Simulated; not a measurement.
## TiAl$_{2}$: geometry relaxation (part 2 of 2)

Continued. System: TiAl$_{2}$ (12 atoms in the cell). Method: DFT r2SCAN, scalar-relativistic, plane waves, PAW, no spin polarisation; cutoff 500 eV, 8×8×6 k-mesh, Gaussian smearing of 0.1 eV. The structure derives from an entry of the Crystallography Open Database. It belongs to a series of runs on one base structure; here: 0 of 4 Ti sites taken by V, cell and atoms relaxed.

Geometry of the input (Å; fractional positions):
```
3.9134  0.0000  -3.9929
3.9134  0.0000  3.9929
-1.9567  -6.0339  0.0000
Ti 0.3282  0.3282  0.3128
Ti 0.8282  0.8282  0.3128
Ti 0.1718  0.1718  0.6872
Ti 0.6718  0.6718  0.6872
Al 0.0000  0.0000  0.0000
Al 0.5000  0.5000  0.0000
Al 0.1637  0.6637  0.6548
Al 0.6637  0.1637  0.6548
Al 0.8363  0.3363  0.3452
Al 0.3363  0.8363  0.3452
Al 1.0000  0.5000  0.0000
Al 0.5000  -0.0000  0.0000
```

**Output, continued**
```
  k-point 1: bands = ["-48.6153", "-48.5983", "-48.5976", "-48.5838", "-23.9297", "-23.9295", "-23.9272", "-23.8947", "-23.8887", "-23.8814", "-23.8716", "-23.8531", "-23.7474", "-23.7264", "-23.7157", "-23.7085", "-0.1268", "2.9001", "3.6996", "4.6565", "4.8843", "5.0647", "5.3709", "5.9445", "6.9365", "7.5325", "8.1098", "8.1289", "8.3746", "8.6339", "8.7042", "8.8673", "9.6100", "9.6538", "9.8190", "9.8347", "9.8580", "10.8280", "11.1835", "11.3787", "11.5986", "11.7006", "11.8032", "11.8968", "11.9401", "12.2633", "12.3721", "13.3834"]
  k-point 2: bands = ["-48.6149", "-48.5983", "-48.5976", "-48.5843", "-23.9295", "-23.9290", "-23.9272", "-23.8954", "-23.8888", "-23.8814", "-23.8626", "-23.8538", "-23.7467", "-23.7264", "-23.7177", "-23.7158", "0.1862", "1.9351", "3.6997", "4.6565", "4.8844", "5.0646", "5.9445", "6.6737", "6.9366", "7.5324", "8.0623", "8.1098", "8.3079", "8.5625", "8.8281", "8.8675", "9.2805", "9.6098", "9.6732", "9.8143", "9.8347", "10.7540", "11.4993", "11.5757", "11.6980", "11.8031", "11.8968", "11.9401", "11.9748", "12.2633", "12.3722", "12.7854"]
  k-point 113: bands = ["-48.6139", "-48.5991", "-48.5982", "-48.5838", "-23.9489", "-23.9135", "-23.9112", "-23.9098", "-23.8907", "-23.8852", "-23.8557", "-23.8526", "-23.7452", "-23.7273", "-23.7208", "-23.7177", "2.2223", "2.3458", "2.8281", "3.0145", "3.2979", "4.7538", "4.8119", "5.2120", "7.5855", "8.1503", "8.3188", "8.3497", "8.3885", "8.6726", "9.1035", "9.4359", "9.5148", "10.1340", "10.5634", "11.3568", "11.4107", "11.5526", "11.6946", "11.8939", "11.9471", "12.1301", "12.1825", "12.2325", "12.2508", "12.4661", "12.8939", "12.9420"]
--- Relaxed structure (1 steps of the walk, 1 accepted, 1 SCFs on fresh bases) ---
  F+E_penalty+E_count = -14346.45535043 eV   max|allowed force component| = 1.002e-2 eV/Å   (the final SCF, on the basis selected at the relaxed cell)
  cell:  # Å, volume = 188.5665 Å³
    - [3.9133510124, 0.0, -3.992863481]
    - [3.9133510124, 0.0, 3.992863481]
    - [-1.9566755062, -6.0339436914, 0.0]
  atoms:
    - { symbol: Ti, position: [0.3282087791, 0.3282087791, 0.31283511629999994] }
    - { symbol: Ti, position: [0.8282087790999998, 0.8282087790999998, 0.31283511629999994] }
    - { symbol: Ti, position: [0.17179122089999999, 0.17179122089999999, 0.6871648837] }
    - { symbol: Ti, position: [0.6717912208999999, 0.6717912208999999, 0.6871648837] }
    - { symbol: Al, position: [0.0, 0.0, 0.0] }
    - { symbol: Al, position: [0.49999999999999994, 0.49999999999999994, 0.0] }
    - { symbol: Al, position: [0.1637110930999999, 0.6637110930999999, 0.6548443724999999] }
    - { symbol: Al, position: [0.6637110930999999, 0.1637110930999999, 0.6548443724999999] }
    - { symbol: Al, position: [0.8362889069, 0.3362889069, 0.34515562749999995] }
    - { symbol: Al, position: [0.3362889069, 0.8362889069, 0.34515562749999995] }
    - { symbol: Al, position: [0.9999999999999999, 0.4999999999999999, 0.0] }
    - { symbol: Al, position: [0.5, -2.7755575615628914e-17, 0.0] }
```

**Trajectory as extended XYZ (Å, eV, eV/Å), 2 frames, from step=1 to step=2**
```
12
Lattice="3.9134 0.0000 -3.9929 3.9134 0.0000 3.9929 -1.9567 -6.0339 0.0000" Properties=species:S:1:pos:R:3:forces:R:3 step=1 energy=-14346.45535 pressure_GPa=-0.01
Ti    1.9567   -1.8876    0.0000   -0.0056  -0.0018   0.0000
Ti    5.8700   -1.8876    0.0000   -0.0056  -0.0018   0.0000
Ti    0.0000   -4.1463    0.0000    0.0056   0.0018   0.0000
Ti    3.9134   -4.1463    0.0000    0.0056   0.0018   0.0000
Al    0.0000    0.0000    0.0000    0.0000   0.0000   0.0000
Al    3.9134    0.0000    0.0000    0.0000   0.0000   0.0000
Al    1.9567   -3.9513    1.9964   -0.0003  -0.0100   0.0000
Al    1.9567   -3.9513   -1.9964   -0.0003  -0.0100   0.0000
Al    3.9134   -2.0827   -1.9964    0.0003   0.0100   0.0000
Al    3.9134   -2.0827    1.9964    0.0003   0.0100   0.0000
Al    5.8700    0.0000   -1.9964    0.0000   0.0000   0.0000
Al    1.9567    0.0000   -1.9964    0.0000   0.0000   0.0000
12
Lattice="3.9134 0.0000 -3.9929 3.9134 0.0000 3.9929 -1.9567 -6.0339 0.0000" Properties=species:S:1:pos:R:3:forces:R:3 step=2 energy=-14346.45535 pressure_GPa=-0.01
Ti    1.9567   -1.8876    0.0000   -0.0056  -0.0018   0.0000
Ti    5.8700   -1.8876    0.0000   -0.0056  -0.0018   0.0000
Ti    0.0000   -4.1463    0.0000    0.0056   0.0018   0.0000
Ti    3.9134   -4.1463    0.0000    0.0056   0.0018   0.0000
Al    0.0000    0.0000    0.0000    0.0000   0.0000   0.0000
Al    3.9134    0.0000    0.0000    0.0000   0.0000   0.0000
Al    1.9567   -3.9513    1.9964   -0.0003  -0.0100   0.0000
Al    1.9567   -3.9513   -1.9964   -0.0003  -0.0100   0.0000
Al    3.9134   -2.0827   -1.9964    0.0003   0.0100   0.0000
Al    3.9134   -2.0827    1.9964    0.0003   0.0100   0.0000
Al    5.8700    0.0000   -1.9964    0.0000   0.0000   0.0000
Al    1.9567    0.0000   -1.9964    0.0000   0.0000   0.0000
```

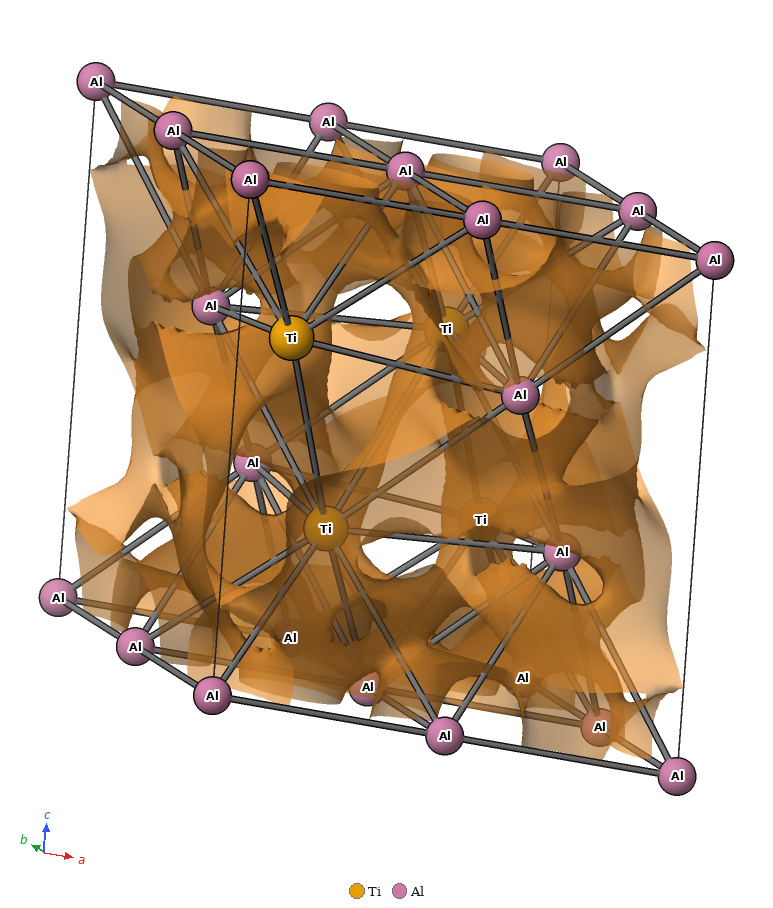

Fig. 1: Isosurface of the electron localisation function at 0.6 (orange), seen slightly off an axis. Only the valence region is drawn (cores and ρ < 0.01 e/Å³ removed). Sticks mark near contacts. The outline is the calculation cell. Profiles from the grid: Al–Al (2.71 Å): the ELF peaks at about 0.70 between the atoms. Ti–Al (2.72 Å): the ELF is about 0.35 at the midpoint (nearly free electrons, as in a simple metal). The plotted fields are those of the smooth pseudo-waves, so they aren't physical inside the PAW spheres.

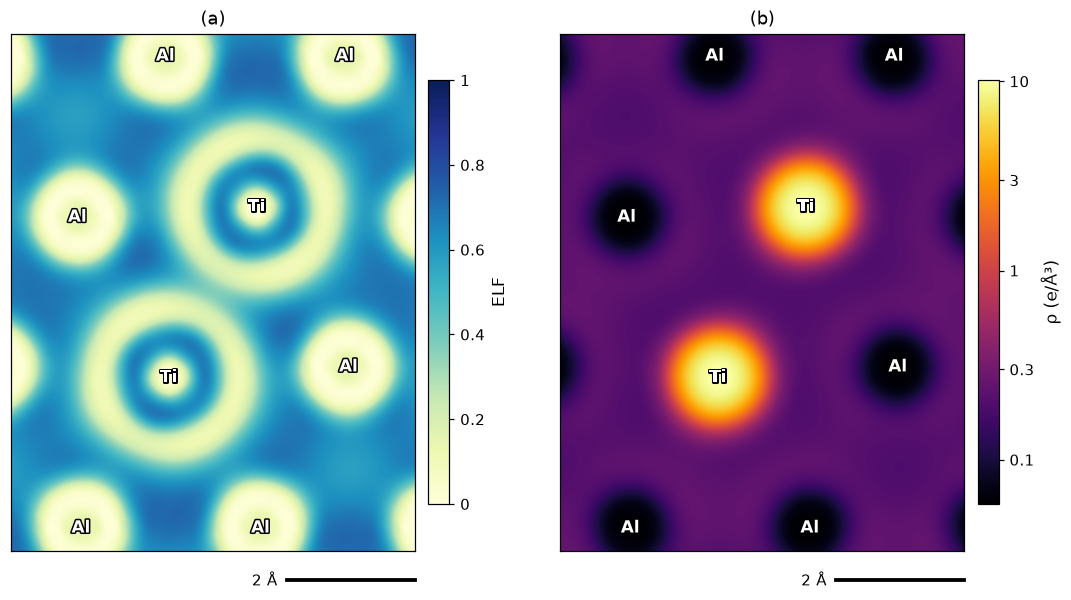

Fig. 2: (a) ELF; (b) valence charge density (pseudo) on the (101̄) plane of the calculation cell. Ti–Al (2.72 Å): the density is about 0.23 e/Å³ at the midpoint; the ELF is about 0.35 at the midpoint, as expected for metallic bonding. Ti–Ti (2.99 Å): the density is about 0.2 e/Å³ at the midpoint; the ELF is about 0.35 at the midpoint, which marks nearly free electrons, as in a simple metal. Al–Al (2.80 Å): ρ is about 0.23 e/Å³ halfway; the ELF peaks at about 0.70 between the atoms. Ti–Al (2.80 Å): ρ is about 0.21 e/Å³ halfway; the ELF is about 0.35 at the midpoint (nearly free electrons, as in a simple metal). Al–Al (2.86 Å): ρ is about 0.22 e/Å³ halfway; the ELF peaks at about 0.70 between the atoms. Away from the nuclei the density in this plane falls to 0.19 e/Å³ at its lowest. The strong features right at Ti lie inside the PAW spheres (semicore, d or f shells) and say nothing about bonding.

**Key numbers**

| quantity | value |
| --- | --- |
| outcome | converged |
| space group (tolerance 0.01 Å) | Cmmm (65) |
| electrons treated | 72 |
| free energy | −14346.4554 eV |
| Fermi energy | 10.472 eV |
| gap on the k-point mesh | none (metallic) |
| pressure | −0.01 GPa |
| final volume | 188.57 Å³ |
| largest force (length of the vector) at the end | 0.010 eV/Å |
| final cell | a = 5.591 Å, b = 5.591 Å, c = 6.343 Å, α = 102.47°, β = 102.47°, γ = 91.15° |
| wall time | 65 s (CPU time 2.1 min) |
| peak memory | 1.5 GiB |

Hardware: 2 threads of virtual AMD Turin (Zen 5). The host was shared, and the program was a development build.
